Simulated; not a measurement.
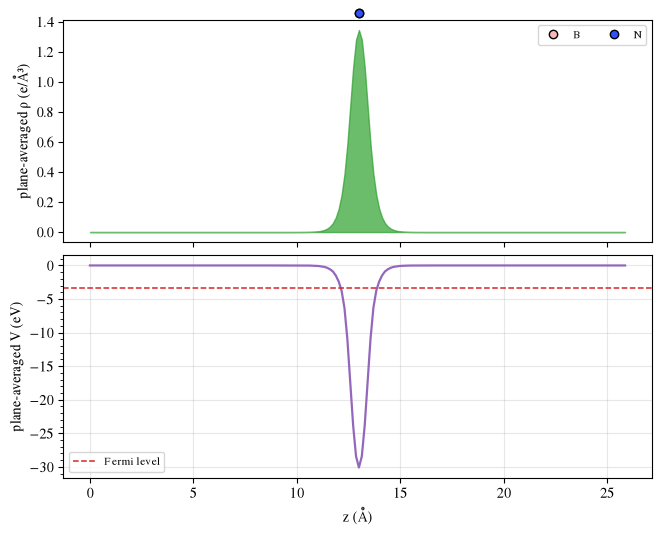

Figure 1: BN (slab). Plane average of the electrostatic potential energy of an electron and of the valence charge density (pseudo) across the slab. Circles mark the heights of the atoms.

Computed with DFT PBE+D3(BJ), scalar-relativistic, plane waves, PAW.

Core electrons are frozen (PAW), and the valence fields are smoothed inside the atomic spheres.

**How far above the Fermi level of the calculation is the vacuum level?**

3.4 eV. The slab has a gap, so where the Fermi level lies in it, or at its edge, is a convention, and this isn't a work function in the metallic sense.

**How thick is the slab, and how wide the vacuum?**

The outermost nuclei are 0.0 Å apart, in 1 atomic plane; the rest of the cell's height, 26.0 Å, is vacuum.

Timing: the PBE+D3(BJ) single point behind this (2 atoms in its input) needed 3.9 s on one thread of Arm Neoverse V1, with a peak memory of 0.32 GiB. The host was shared, and the program was a development build.
